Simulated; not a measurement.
System: W.

Space group Pm-3n. Spin-orbit coupling, left out here, splits and shifts the levels of such heavy elements, by tenths of an eV up to several eV. This isn't the usual form at ambient conditions.

```
W
1.0
     5.08300    0.00000    0.00000
     0.00000    5.08300    0.00000
     0.00000    0.00000    5.08300
W
8
Direct
  0.00000 0.00000 0.00000
  0.50000 0.50000 0.50000
  0.00000 0.50000 0.25000
  0.00000 0.50000 0.75000
  0.25000 0.00000 0.50000
  0.75000 0.00000 0.50000
  0.50000 0.75000 0.00000
  0.50000 0.25000 0.00000
```

Method: DFT PBE, scalar-relativistic, plane waves, PAW.

What makes up the frontier states of this crystal?

Answer. The calculation finds no gap at the Fermi level.
The states at the Fermi level: W 5d (95 %) by Löwdin projection on a minimal orbital set.

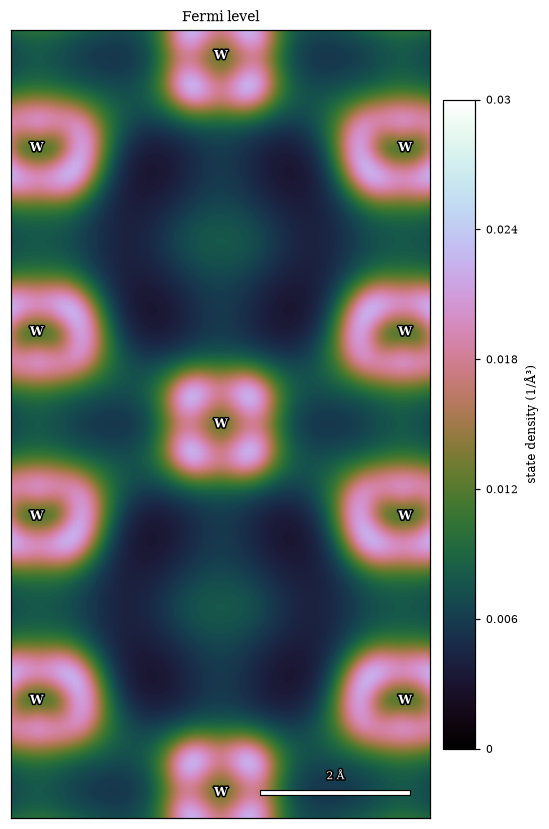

Computed densities of these states (window −0.25 to +0.25 eV about the Fermi level) on the (001) plane of the conventional cell.

The plotted fields are those of the smooth pseudo-waves, so they aren't physical inside the PAW spheres.

Cost of the run: 7.9 s on 2 threads of Intel(R) Xeon(R) 6975P-C (Granite Rapids) (shared host), peak memory 0.69 GiB.
